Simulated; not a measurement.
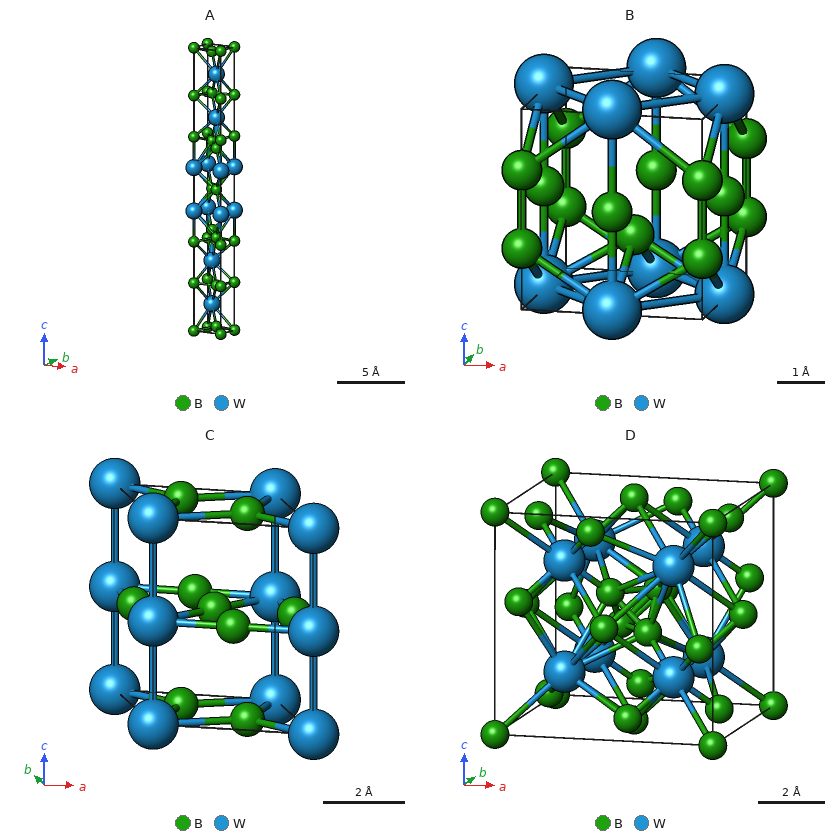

Four structures of B$_{5}$W$_{2}$, each relaxed to rest (conventional cells in solid outline, small ones repeated, each panel with its own scale). Method: DFT PBE, scalar-relativistic, plane waves, PAW, without spin polarisation.

**Give the type and space group of each panel.**

A: 21 atoms a cell on a rhombohedral (trigonal R) lattice, R-3m; B: 7 atoms a cell on a primitive tetragonal lattice, P4mm; C: 7 atoms a cell on a primitive hexagonal lattice, P6/mmm; D: 28 atoms a cell on a face-centred cubic lattice, F-43m.

**Which of these is lowest in energy, and how far above it do the others lie?**

A, then B (+440 meV/atom), C (+1052 meV/atom) and D (+1177 meV/atom), energies at zero smearing.

**Collect the results in a table.**

| panel | structure | E − E(lowest) (meV/atom) | volume (Å³/atom) | gap (eV) |
| --- | --- | --- | --- | --- |
| A | R-3m | 0 | 8.5 | metal |
| B | P4mm | 440 | 9.9 | metal |
| C | P6/mmm | 1052 | 11.4 | metal |
| D | F-43m | 1177 | 11.6 | metal |

Some of these may be structure types tried for this composition rather than known phases, and the most stable form need not be among them. Gaps are taken on the k-mesh, the band path or extra points of each run.

Wall time of the runs with 7 atoms in the input: PBE cell relaxation (2 runs), 22 s to 2.6 min each; PBE single point (2 runs), 98 s to 2.2 min each. They ran on one thread of AMD EPYC 7R43 (Zen 3) or Intel Xeon 6975P-C (Granite Rapids). Each time covers all that its run computed. The hosts were shared with other jobs. The program was a development build.
